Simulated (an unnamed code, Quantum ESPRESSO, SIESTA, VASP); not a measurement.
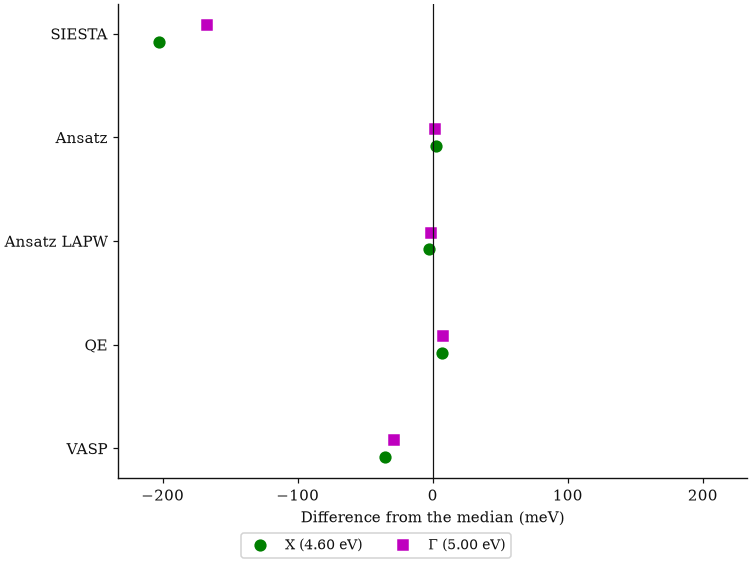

Lowest conduction level at each named k point, counted from the valence-band top at Γ, for HfO₂, space group P1, 12 atoms in the cell, atoms moved at random, drawn with an rms of 0.05 Å; a = 5.22 Å, b = 5.00 Å, c = 5.03 Å, α = 90.00°, β = 90.00°, γ = 90.00°. Five runs by four programs used PBE (no spin polarisation, no spin-orbit coupling) on the same cell and 5×6×5 k mesh. The plot shows each result less the median of the plane-wave and all-electron runs, which the legend gives. In reduced coordinates of the cell that was run, X is (0, 0.5, 0). The cell is at 11 GPa in the unnamed code. The smallest gap over all k points computed is less than these values: 4.40 eV in the unnamed code, from the valence top at Γ to the conduction bottom at (0.2, 0.333, −0.4) in reduced coordinates.

### What spread should one expect between these programs?

The plane-wave and all-electron programs (unnamed code, unnamed-code LAPW, VASP and Quantum ESPRESSO) agree within 42 meV at these points; their potentials differ as well, also in the shells treated as valence. SIESTA departs by up to −203 meV (at X).

| program | kind | valence electrons | X (eV) | Γ (eV) |
| --- | --- | --- | --- | --- |
| VASP | plane waves | 88 | 4.564 | 4.972 |
| Quantum ESPRESSO | plane waves | 96 | 4.606 | 5.008 |
| unnamed-code LAPW | all-electron | – | 4.597 | 4.999 |
| unnamed code | plane waves | 152 | 4.602 | 5.002 |
| SIESTA | local basis | 96 | 4.397 | 4.833 |

Settings. VASP PAW PBE potentials, release 64 (Hf_pv, O), 520 eV cutoff, Fermi-Dirac smearing of 0.05 eV (VASP 6.6.1). SSSP 1.3 efficiency PBE, 816 eV cutoff, Fermi-Dirac smearing of 0.05 eV (Quantum ESPRESSO). all-electron LAPW, Fermi-Dirac smearing of 0.05 eV (unnamed code). Unnamed-code PAW, 420 eV cutoff, Fermi-Dirac smearing of 0.05 eV (unnamed code). PseudoDojo 0.4 standard (PBE files), Fermi-Dirac smearing of 0.05 eV (SIESTA).

Spin-orbit coupling is left out, which matters for Hf. LDA, GGA and most meta-GGA functionals understate gaps. The cell comes from a database of computed structures, and whether it is the stable form of this composition wasn't checked. SIESTA: the basis of atomic orbitals isn't converged, which shifts gaps and empty levels.

Wall-clock times with 12 atoms in the input: PBE single point in the unnamed code (2 runs), 28 s to 7.3 min each on 4 to 8 threads. They ran on various Arm Neoverse and Intel Xeon processors. Each time covers all that its run computed. The hosts were shared with other jobs. The unnamed code was a development build. The version of Quantum ESPRESSO was 7.5.
